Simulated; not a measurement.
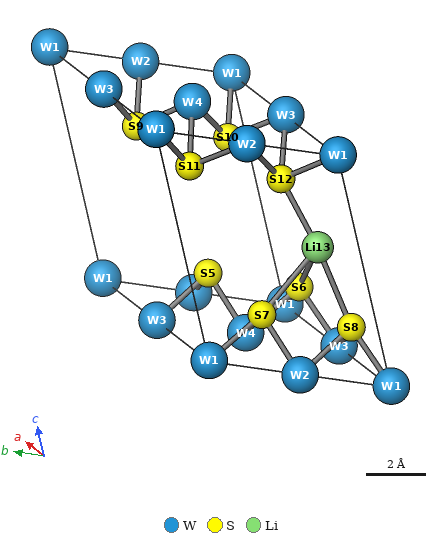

Fig. 1: The input geometry (ball-and-stick view of the cell of the calculation, seen at an oblique angle; atoms are numbered from 1 in the order of the input).

Nudged elastic band, with input and output: LiW4S8 (part 1 of 2)

- system: LiW4S8 (defect cell, 13 atoms in the cell)
- method: DFT PBE, scalar-relativistic, plane waves, PAW, no spin polarisation

The structure derives from a Materials Project entry. It belongs to a series of runs on one base structure; here: climbing-image band for the jump of Li by 3.19 A. Figures and captions count atoms from 1; the log counts them from 0 in places.

**The program's output**
```
Warning: neb: disabling space-group detection — the band's intermediate images generally break the endpoint symmetry, so no spatial operation reduces the k-mesh or symmetrises the density, except that a semilocal band can use its path's symmetry ahead of convergence; time reversal is kept, so that k and −k are solved as one point where they differ and the mesh holds both, and exact exchange and, on two spinor components, a DFT+U term hold to it where the run has them: on two components no moment then forms, and a state that bears one, which a typed moment (crystal.atoms[].spin; refused beside efield: under a hybrid functional) reaches, can lie lower, under hf by electronvolts; crystal.symmetry.detect: false (a key that needs symmetry detection or time reversal refuses this as the deck is read) with time_reversal: false beside it drops time reversal too
Engine: dft, aarch64-unknown-linux-gnu
Pseudopotentials: kind: paw
Pseudopotential: W, paw, valence charge 14, recommended cutoff 420 eV (normal), W.paw
Pseudopotential: S, paw, valence charge 6, recommended cutoff 420 eV (normal), S.paw
Pseudopotential: Li, paw, valence charge 3, recommended cutoff 420 eV (normal), Li.paw
Functional definition: PBE
  parameter kappa = 0.804
  parameter beta = 0.06672455060314922
  exchange = pbe_x(kappa = kappa, mu = beta*pi^2/3)
  correlation = pbe_c(beta = beta)
parallel-image band execution: 4 concurrent image workers
NEB image 0
Crystal: 13 atoms, lattice volume = 263.110 Å³
Basis set: ecut = 420 eV, 5185 PW (Γ), exchange–correlation on 90×90×120 points (8 copies of the dense FFT grid, shifted against one another)
Bands: 67, of which v1, the nominal top of the filled ones, is band 54 counted from 1 (53 counted from 0)
Symmetry: 1 space group operations
k-points: 14 of 27 (time reversal used)
Non-local potential: W, projectors of the file, l = 0: 3, l = 1: 2, l = 2: 2, l = 3: 1
Non-local potential: S, projectors of the file, l = 0: 2, l = 1: 2, l = 2: 2
Non-local potential: Li, projectors of the file, l = 0: 3, l = 1: 2, l = 2: 1
PAW form: soft (Blöchl's): semilocal exchange-correlation on the pseudo side does not see the compensation charge
PAW one-centre angular grid: W, 590 points (default); XC on 64 Gauss nodes
PAW one-centre angular grid: S, 110 points (default); XC on 64 Gauss nodes
PAW one-centre angular grid: Li, 110 points (default); XC on 64 Gauss nodes
Initial density: superposition of atomic densities (neutral atoms: chi_scale 0, normalization atom), corrected by the library's trained network
Initial wavefunctions: pseudopotential atomic-orbital guess
Functional: x = pbe(κ = 0.804, μ = 0.2195149727645171), c = pbe(β = 0.06672455060314922)
SCF iter   1: F=—  HF=-48970.724159 eV  |F-HF|=—  |Δ(HF+E_count)|=         —  Δρ=6.19e-3  dr2=1.83e-1  ethr=1.77e-3  ⟨swp⟩=7.6  Hψ=4044  notcnv=0
preconditioner: auto → LDOS  [insulator: Δε(μ)=0.110 eV  Ē_g=8.334 eV  σ=0.020 eV  W_gap=0.68  n_scr=64 (ndim 8)  ℏωp=19.6 eV  f_vac=0.148  D(μ)=9.88/eV (n_scr^D=90)  ε∞_Penn≈6.5  β→1.0]
SCF iter   2: F=—  HF=-48970.722914 eV  |F-HF|=—  |Δ(HF+E_count)|=   1.24e-3  Δρ=2.54e-3  dr2=1.54e-2  ethr=1.71e-4  ⟨swp⟩=2.5  Hψ=1461  notcnv=0  defer=80
SCF iter   3: F=—  HF=-48970.722639 eV  |F-HF|=—  |Δ(HF+E_count)|=   2.75e-4  Δρ=1.49e-3  dr2=1.74e-2  ethr=1.44e-5  ⟨swp⟩=3.0  Hψ=1731  notcnv=0  defer=80
SCF iter   4: F=—  HF=-48970.719894 eV  |F-HF|=—  |Δ(HF+E_count)|=   2.75e-3  Δρ=4.58e-4  dr2=1.53e-3  ethr=1.44e-5  ⟨swp⟩=2.0  Hψ=1362  notcnv=0  defer=80
SCF iter   5: F=—  HF=-48970.719628 eV  |F-HF|=—  |Δ(HF+E_count)|=   2.66e-4  Δρ=1.76e-4  dr2=1.40e-4  ethr=1.43e-6  ⟨swp⟩=2.0  Hψ=1259  notcnv=0  defer=80
SCF iter   6: F=—  HF=-48970.719613 eV  |F-HF|=—  |Δ(HF+E_count)|=   1.44e-5  Δρ=5.15e-5  dr2=1.97e-5  ethr=1.30e-7  ⟨swp⟩=2.0  Hψ=1515  notcnv=0  defer=80
SCF iter   7: F=—  HF=-48970.719645 eV  |F-HF|=—  |Δ(HF+E_count)|=   3.19e-5  Δρ=2.47e-5  dr2=4.80e-6  ethr=1.84e-8  ⟨swp⟩=2.0  Hψ=1330  notcnv=0  defer=80
SCF iter   8: F=—  HF=-48970.719645 eV  |F-HF|=—  |Δ(HF+E_count)|=   1.60e-7  Δρ=1.20e-5  dr2=1.04e-6  ethr=4.49e-9  ⟨swp⟩=2.0  Hψ=1259  notcnv=0  defer=80
SCF iter   9: F=-48970.719645 eV  HF=-48970.719645 eV  |F-HF|=7.63e-9  |Δ(HF+E_count)|=   8.89e-8  Δρ=4.41e-6  dr2=9.07e-8  ethr=9.35e-11  ⟨swp⟩=4.0  Hψ=3784  notcnv=0
SCF 1 converged in 9 iterations: F = -48970.719645 eV  dr2 = 9.07e-8
  greatest PAW one-centre occupation: 1.000 electrons in one spin orbital (limit 2), on the Li atom at site 12 (counted from 0), in its partial waves of l = 0
NSCF: frozen V_eff on 14 k-points
NEB image 6
SCF iter   1: F=—  HF=-48970.724118 eV  |F-HF|=—  |Δ(HF+E_count)|=         —  Δρ=6.19e-3  dr2=1.84e-1  ethr=1.77e-3  ⟨swp⟩=7.5  Hψ=4022  notcnv=0
SCF iter   2: F=—  HF=-48970.722931 eV  |F-HF|=—  |Δ(HF+E_count)|=   1.19e-3  Δρ=2.53e-3  dr2=1.53e-2  ethr=1.72e-4  ⟨swp⟩=2.4  Hψ=1452  notcnv=0  defer=80
SCF iter   3: F=—  HF=-48970.722650 eV  |F-HF|=—  |Δ(HF+E_count)|=   2.81e-4  Δρ=1.49e-3  dr2=1.74e-2  ethr=1.43e-5  ⟨swp⟩=3.0  Hψ=1731  notcnv=0  defer=80
SCF iter   4: F=—  HF=-48970.719925 eV  |F-HF|=—  |Δ(HF+E_count)|=   2.73e-3  Δρ=4.58e-4  dr2=1.52e-3  ethr=1.43e-5  ⟨swp⟩=2.0  Hψ=1361  notcnv=0  defer=80
SCF iter   5: F=—  HF=-48970.719660 eV  |F-HF|=—  |Δ(HF+E_count)|=   2.64e-4  Δρ=1.75e-4  dr2=1.39e-4  ethr=1.42e-6  ⟨swp⟩=2.0  Hψ=1259  notcnv=0  defer=80
SCF iter   6: F=—  HF=-48970.719648 eV  |F-HF|=—  |Δ(HF+E_count)|=   1.28e-5  Δρ=5.14e-5  dr2=1.96e-5  ethr=1.30e-7  ⟨swp⟩=2.0  Hψ=1509  notcnv=0  defer=80
SCF iter   7: F=—  HF=-48970.719645 eV  |F-HF|=—  |Δ(HF+E_count)|=   2.32e-6  Δρ=2.46e-5  dr2=4.77e-6  ethr=1.83e-8  ⟨swp⟩=2.0  Hψ=1330  notcnv=0  defer=80
SCF iter   8: F=—  HF=-48970.719645 eV  |F-HF|=—  |Δ(HF+E_count)|=   1.57e-7  Δρ=1.20e-5  dr2=1.04e-6  ethr=4.46e-9  ⟨swp⟩=2.0  Hψ=1259  notcnv=0  defer=80
SCF iter   9: F=-48970.719645 eV  HF=-48970.719645 eV  |F-HF|=7.27e-9  |Δ(HF+E_count)|=   9.36e-8  Δρ=4.42e-6  dr2=9.08e-8  ethr=9.35e-11  ⟨swp⟩=4.0  Hψ=3757  notcnv=0
SCF 2 converged in 9 iterations: F = -48970.719645 eV  dr2 = 9.08e-8
[... from here on the iterations of each SCF are left out, up to the last one ...]
NSCF: frozen V_eff on 14 k-points
NEB end point (image 0): max|allowed force component| = 7.718e-3 eV/Å (the criterion of neb.relax_end_points is 1.000e-2)
NEB end point (image 6): max|allowed force component| = 7.717e-3 eV/Å (the criterion of neb.relax_end_points is 1.000e-2)
NEB image 1
preconditioner: auto → LDOS  [insulator: Δε(μ)=0.032 eV  Ē_g=8.327 eV  σ=0.020 eV  W_gap=0.67  n_scr=64 (ndim 8)  ℏωp=19.6 eV  f_vac=0.150  D(μ)=4.53/eV (n_scr^D=22)  ε∞_Penn≈6.5  β→1.0]
SCF 3 converged in 8 iterations: F = -48970.672364 eV  dr2 = 1.45e-8
NEB image 2
preconditioner: auto → LDOS  [insulator: Δε(μ)=0.047 eV  Ē_g=8.327 eV  σ=0.020 eV  W_gap=0.84  n_scr=64 (ndim 8)  ℏωp=19.6 eV  f_vac=0.153  D(μ)=4.89/eV (n_scr^D=28)  ε∞_Penn≈6.5  β→1.0]
SCF 4 converged in 9 iterations: F = -48970.535680 eV  dr2 = 1.68e-8
NEB image 3
preconditioner: auto → LDOS  [metal: Δε(μ)=0.014 eV  Ē_g=8.325 eV  σ=0.020 eV  W_gap=0.38  n_scr=64 (ndim 8)  ℏωp=19.6 eV  f_vac=0.155  D(μ)=11.59/eV (n_scr^D=96)  β→1.0]
SCF 5 converged in 10 iterations: F = -48970.444098 eV  dr2 = 4.16e-8
NEB image 4
preconditioner: auto → LDOS  [insulator: Δε(μ)=0.046 eV  Ē_g=8.327 eV  σ=0.020 eV  W_gap=0.83  n_scr=64 (ndim 8)  ℏωp=19.6 eV  f_vac=0.153  D(μ)=4.89/eV (n_scr^D=28)  ε∞_Penn≈6.5  β→1.0]
SCF 6 converged in 9 iterations: F = -48970.533369 eV  dr2 = 1.75e-8
NEB image 5
preconditioner: auto → LDOS  [insulator: Δε(μ)=0.030 eV  Ē_g=8.327 eV  σ=0.020 eV  W_gap=0.65  n_scr=64 (ndim 8)  ℏωp=19.6 eV  f_vac=0.150  D(μ)=4.78/eV (n_scr^D=28)  ε∞_Penn≈6.5  β→1.0]
SCF 7 converged in 8 iterations: F = -48970.671048 eV  dr2 = 1.67e-8
NEB iter   1: max|band force component| = 1.150e0 eV/Å  barrier→ = 0.2755 eV  barrier← = 0.2755 eV  Δτ_max = 0.0847 Å  (62 SCF iters)
NEB image 1
Initial density: handed on by an earlier stage of this run
Initial wavefunctions: those handed on with the density
preconditioner: auto → LDOS  [insulator: Δε(μ)=0.035 eV  Ē_g=8.363 eV  σ=0.020 eV  W_gap=0.69  n_scr=64 (ndim 8)  ℏωp=19.6 eV  f_vac=0.146  D(μ)=4.28/eV (n_scr^D=22)  ε∞_Penn≈6.5  β→1.0]
SCF 8 converged in 7 iterations: F = -48970.688839 eV  dr2 = 1.25e-8
NEB image 2
preconditioner: auto → LDOS  [insulator: Δε(μ)=0.066 eV  Ē_g=8.365 eV  σ=0.020 eV  W_gap=0.84  n_scr=64 (ndim 8)  ℏωp=19.6 eV  f_vac=0.149  D(μ)=4.25/eV (n_scr^D=22)  ε∞_Penn≈6.5  β→1.0]
SCF 9 converged in 7 iterations: F = -48970.607108 eV  dr2 = 2.68e-8
NEB image 3
preconditioner: auto → LDOS  [metal: Δε(μ)=0.015 eV  Ē_g=8.363 eV  σ=0.020 eV  W_gap=0.40  n_scr=64 (ndim 8)  ℏωp=19.6 eV  f_vac=0.150  D(μ)=11.07/eV (n_scr^D=96)  β→1.0]
SCF 10 converged in 9 iterations: F = -48970.549201 eV  dr2 = 5.95e-8
NEB image 4
preconditioner: auto → LDOS  [insulator: Δε(μ)=0.065 eV  Ē_g=8.365 eV  σ=0.020 eV  W_gap=0.82  n_scr=64 (ndim 8)  ℏωp=19.6 eV  f_vac=0.149  D(μ)=4.19/eV (n_scr^D=22)  ε∞_Penn≈6.5  β→1.0]
SCF 11 converged in 7 iterations: F = -48970.605453 eV  dr2 = 2.64e-8
NEB image 5
preconditioner: auto → LDOS  [insulator: Δε(μ)=0.034 eV  Ē_g=8.363 eV  σ=0.020 eV  W_gap=0.68  n_scr=64 (ndim 8)  ℏωp=19.6 eV  f_vac=0.146  D(μ)=4.50/eV (n_scr^D=22)  ε∞_Penn≈6.5  β→1.0]
SCF 12 converged in 7 iterations: F = -48970.687864 eV  dr2 = 1.30e-8
NEB iter   2: max|band force component| = 5.877e-1 eV/Å  barrier→ = 0.1704 eV  barrier← = 0.1704 eV  Δτ_max = 0.0988 Å  (37 SCF iters)
[... from here on the SCF iterations and repeated set-up lines of each step are left out, up to the last step ...]
NEB image 1
SCF 13 converged in 7 iterations: F = -48970.697226 eV  dr2 = 7.48e-9
NEB image 2
SCF 14 converged in 7 iterations: F = -48970.638038 eV  dr2 = 1.23e-8
NEB image 3
SCF 15 converged in 8 iterations: F = -48970.593093 eV  dr2 = 7.39e-8
NEB image 4
SCF 16 converged in 7 iterations: F = -48970.636723 eV  dr2 = 1.26e-8
NEB image 5
SCF 17 converged in 7 iterations: F = -48970.696465 eV  dr2 = 8.29e-9
NEB iter   3: max|band force component| = 1.419e-1 eV/Å  barrier→ = 0.1266 eV  barrier← = 0.1266 eV  CI = image 3  Δτ_max = 0.1129 Å  (36 SCF iters)
NEB image 1
SCF 18 converged in 6 iterations: F = -48970.698942 eV  dr2 = 6.28e-8
NEB image 2
SCF 19 converged in 7 iterations: F = -48970.647130 eV  dr2 = 1.29e-8
NEB image 3
SCF 20 converged in 8 iterations: F = -48970.605616 eV  dr2 = 7.34e-8
NEB image 4
SCF 21 converged in 7 iterations: F = -48970.646575 eV  dr2 = 1.32e-8
NEB image 5
SCF 22 converged in 6 iterations: F = -48970.698405 eV  dr2 = 5.93e-8
NEB iter   4: max|band force component| = 7.029e-2 eV/Å  barrier→ = 0.1140 eV  barrier← = 0.1140 eV  CI = image 3  Δτ_max = 0.1968 Å  (34 SCF iters)
NEB image 1
SCF 23 converged in 6 iterations: F = -48970.698797 eV  dr2 = 4.64e-8
NEB image 2
SCF 24 converged in 7 iterations: F = -48970.660929 eV  dr2 = 4.31e-8
NEB image 3
SCF 25 converged in 9 iterations: F = -48970.629309 eV  dr2 = 2.44e-8
NEB image 4
SCF 26 converged in 7 iterations: F = -48970.660570 eV  dr2 = 4.33e-8
NEB image 5
SCF 27 converged in 6 iterations: F = -48970.698315 eV  dr2 = 5.46e-8
NEB iter   5: max|band force component| = 9.752e-2 eV/Å  barrier→ = 0.0903 eV  barrier← = 0.0903 eV  CI = image 3  Δτ_max = 0.1958 Å  (35 SCF iters)
NEB image 1
SCF 28 converged in 6 iterations: F = -48970.697413 eV  dr2 = 4.91e-8
NEB image 2
SCF 29 converged in 7 iterations: F = -48970.661315 eV  dr2 = 2.37e-8
NEB image 3
SCF 30 converged in 8 iterations: F = -48970.651077 eV  dr2 = 2.02e-8
NEB image 4
SCF 31 converged in 7 iterations: F = -48970.660725 eV  dr2 = 2.66e-8
NEB image 5
SCF 32 converged in 6 iterations: F = -48970.696800 eV  dr2 = 5.15e-8
NEB iter   6: max|band force component| = 1.417e-1 eV/Å  barrier→ = 0.0686 eV  barrier← = 0.0686 eV  CI = image 3  Δτ_max = 0.1965 Å  (34 SCF iters)
NEB image 1
SCF 33 converged in 5 iterations: F = -48970.696563 eV  dr2 = 8.38e-8
NEB image 2
SCF 34 converged in 6 iterations: F = -48970.662456 eV  dr2 = 4.52e-8
NEB image 3
SCF 35 converged in 8 iterations: F = -48970.655960 eV  dr2 = 2.28e-8
NEB image 4
SCF 36 converged in 6 iterations: F = -48970.662118 eV  dr2 = 5.31e-8
NEB image 5
SCF 37 converged in 5 iterations: F = -48970.695823 eV  dr2 = 8.25e-8
NEB iter   7: max|band force component| = 1.241e-1 eV/Å  barrier→ = 0.0637 eV  barrier← = 0.0637 eV  CI = image 3  Δτ_max = 0.0704 Å  (30 SCF iters)
NEB image 1
SCF 38 converged in 5 iterations: F = -48970.697373 eV  dr2 = 3.28e-8
NEB image 2
SCF 39 converged in 5 iterations: F = -48970.663242 eV  dr2 = 5.87e-8
NEB image 3
SCF 40 converged in 7 iterations: F = -48970.659721 eV  dr2 = 9.78e-8
NEB image 4
SCF 41 converged in 5 iterations: F = -48970.662646 eV  dr2 = 3.25e-8
NEB image 5
SCF 42 converged in 5 iterations: F = -48970.696388 eV  dr2 = 2.42e-8
NEB iter   8: max|band force component| = 5.020e-2 eV/Å  barrier→ = 0.0599 eV  barrier← = 0.0599 eV  CI = image 3  Δτ_max = 0.0417 Å  (27 SCF iters)
NEB image 1
preconditioner: auto → LDOS  [insulator: Δε(μ)=0.039 eV  Ē_g=8.364 eV  σ=0.020 eV  W_gap=0.71  n_scr=64 (ndim 8)  ℏωp=19.6 eV  f_vac=0.146  D(μ)=4.26/eV (n_scr^D=22)  ε∞_Penn≈6.5  β→1.0]
SCF 43 converged in 5 iterations: F = -48970.696972 eV  dr2 = 2.05e-8
NEB image 2
preconditioner: auto → LDOS  [insulator: Δε(μ)=0.087 eV  Ē_g=8.370 eV  σ=0.020 eV  W_gap=0.75  n_scr=64 (ndim 8)  ℏωp=19.6 eV  f_vac=0.150  D(μ)=3.33/eV (n_scr^D=14)  ε∞_Penn≈6.5  β→1.0]
SCF 44 converged in 5 iterations: F = -48970.662929 eV  dr2 = 2.38e-8
NEB image 3
preconditioner: auto → LDOS  [insulator: Δε(μ)=0.070 eV  Ē_g=8.373 eV  σ=0.020 eV  W_gap=0.54  n_scr=64 (ndim 8)  ℏωp=19.6 eV  f_vac=0.152  D(μ)=7.76/eV (n_scr^D=58)  ε∞_Penn≈6.5  β→1.0]
SCF 45 converged in 6 iterations: F = -48970.661235 eV  dr2 = 4.99e-8
NEB image 4
preconditioner: auto → LDOS  [insulator: Δε(μ)=0.088 eV  Ē_g=8.369 eV  σ=0.020 eV  W_gap=0.75  n_scr=64 (ndim 8)  ℏωp=19.6 eV  f_vac=0.150  D(μ)=3.33/eV (n_scr^D=14)  ε∞_Penn≈6.5  β→1.0]
SCF 46 converged in 5 iterations: F = -48970.662560 eV  dr2 = 1.25e-8
NEB image 5
iter 1 solved again at ethr=9.21e-8 eV; its pass at ethr=3.10e-3 eV (dr2=9.85e-5 eV) is discarded
SCF iter   1: F=—  HF=-48970.696216 eV  |F-HF|=—  |Δ(HF+E_count)|=         —  Δρ=1.65e-4  dr2=9.50e-5  ethr=9.21e-8  ⟨swp⟩=2.4  Hψ=3665  notcnv=0  defer=1
preconditioner: auto → LDOS  [insulator: Δε(μ)=0.041 eV  Ē_g=8.365 eV  σ=0.020 eV  W_gap=0.72  n_scr=64 (ndim 8)  ℏωp=19.6 eV  f_vac=0.146  D(μ)=4.11/eV (n_scr^D=20)  ε∞_Penn≈6.5  β→1.0]
SCF iter   2: F=—  HF=-48970.696231 eV  |F-HF|=—  |Δ(HF+E_count)|=   1.54e-5  Δρ=1.01e-4  dr2=8.19e-5  ethr=8.88e-8  ⟨swp⟩=2.4  Hψ=1767  notcnv=0
SCF iter   3: F=—  HF=-48970.696212 eV  |F-HF|=—  |Δ(HF+E_count)|=   1.97e-5  Δρ=2.82e-5  dr2=4.58e-6  ethr=7.65e-8  ⟨swp⟩=2.0  Hψ=1378  notcnv=0
SCF iter   4: F=—  HF=-48970.696211 eV  |F-HF|=—  |Δ(HF+E_count)|=   9.06e-7  Δρ=6.77e-6  dr2=1.84e-7  ethr=4.28e-9  ⟨swp⟩=2.0  Hψ=1428  notcnv=0
SCF iter   5: F=-48970.696211 eV  HF=-48970.696211 eV  |F-HF|=8.75e-9  |Δ(HF+E_count)|=   1.92e-8  Δρ=1.91e-6  dr2=1.31e-8  ethr=9.35e-11  ⟨swp⟩=5.0  Hψ=3128  notcnv=0
SCF 47 converged in 5 iterations: F = -48970.696211 eV  dr2 = 1.31e-8
NEB image 1
NSCF: frozen V_eff on 14 k-points
NEB image 2
NSCF: frozen V_eff on 14 k-points
NEB image 4
NSCF: frozen V_eff on 14 k-points
NEB image 5
NSCF: frozen V_eff on 14 k-points
NEB image 3
NSCF: frozen V_eff on 14 k-points
the band table was solved once a step of the walk had ended and its energy, with any forces and stress, was formed, with the checks that follow a solve (3950 applications of the Hamiltonian). They found nothing against the state; the energy, forces and stress were not computed again (output.eigenvalues in the input reference)
NEB iter   9: max|band force component| = 2.284e-2 eV/Å  barrier→ = 0.0584 eV  barrier← = 0.0584 eV  CI = image 3  Δτ_max = 0.0000 Å  (26 SCF iters)
```

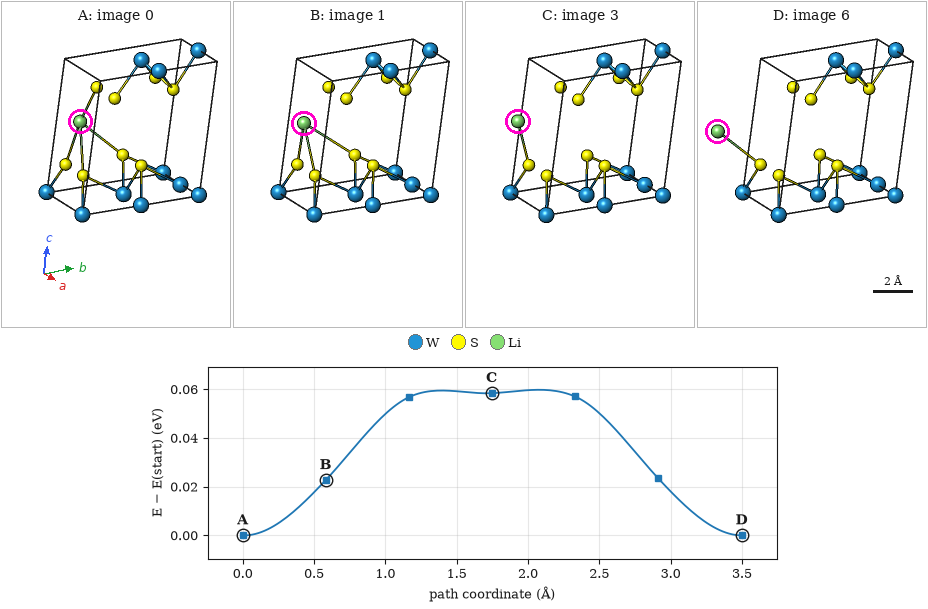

Fig. 2: Images of the last band (counted from 0; ball-and-stick, reduced simulation cell, seen slightly off an axis), with the moving atom and its periodic copies ringed, above the energy along the path; the line is a cubic interpolation that uses the forces. The highest image is number 3, 0.058 eV above the start and 0.058 eV above the end (the climbing image); start and end have the same energy. The path is 3.50 Å long, and Li13 moves most (3.19 Å). The band converged in 9 iterations.

```
SCF converged after 6 iterations
Free energy (F): -48970.661235 eV
Harris-Foulkes:  -48970.661235 eV  (|F-HF|=2.52e-8)
Internal energy: -48970.659680 eV  (E = F + TS)
E sigma→0 (E₀):  -48970.660457 eV
Entropy (-TS):   -0.001555 eV (-0.120 meV/atom)
Fermi energy:    10.330150 eV
--- Per-component energies (eV) ---
  E_band       = -1082.611840
  E_kinetic    = 2685.611449
  E_local      = -10437.279634  (includes V_loc(G=0)·N_el)
  E_nonlocal   = 195.674175
  E_hartree    = 4349.761598
  E_xc         = -1858.499438
  E_vxc        = -1672.849330  (∫ρ·V_xc dr)
  E_paw        = -39073.674105  (= ΣΔE_a)
  E_vpaw       = -553.297228  (= ΣTr[D̂ρ^β])
  E_aug_tail   = -0.000219  (compensation charges beyond the density's cutoff)
  E_ewald      = -4832.253506
  E_smearing   = -0.001555  (= −TS)
  E_closure    = 0.000000  (closes the sum)
  Σ components = -48970.661235   (vs F -48970.661235, Δ=0.00e0)
--- Forces (eV/Å), atoms counted from 1 ---
  atom   1  W      0.01607098    -0.00929983    -0.00872718
  atom   2  W     -0.02279277     0.00494526    -0.01007764
  atom   3  W      0.02013000    -0.01580653     0.01177860
  atom   4  W     -0.01648757     0.00480779    -0.00672768
  atom   5  S      0.00772739     0.00164223    -0.00113327
  atom   6  S      0.00293823     0.00801803     0.00165146
  atom   7  S     -0.00404010     0.00004191     0.00449662
  atom   8  S     -0.00773006    -0.00305516    -0.00975764
  atom   9  S     -0.00099398     0.01050782     0.00791035
  atom  10  S      0.00630109    -0.00325040     0.00341153
  atom  11  S      0.00112013     0.00279536     0.01380880
  atom  12  S      0.00662287     0.00466484    -0.00469989
  atom  13  Li    -0.00884955    -0.00599747    -0.00189023
  max |Σ_I F_I| component: 4.38e-5 eV/Å
--- Band table (eV; the first three rows and the last of 14) ---
```

Run time: a run of the PBE path search behind this (13 atoms in its input) took 5.4 min of wall time on 4 threads of Arm Neoverse V2, with a peak memory of 1.7 GiB. The command was `dft run input.yaml --threads 4 --pin off --max-ram 8192MiB --backend cpu --events-out ev --progress --plain --runs-dir out`. The host was shared, and the program was a development build.
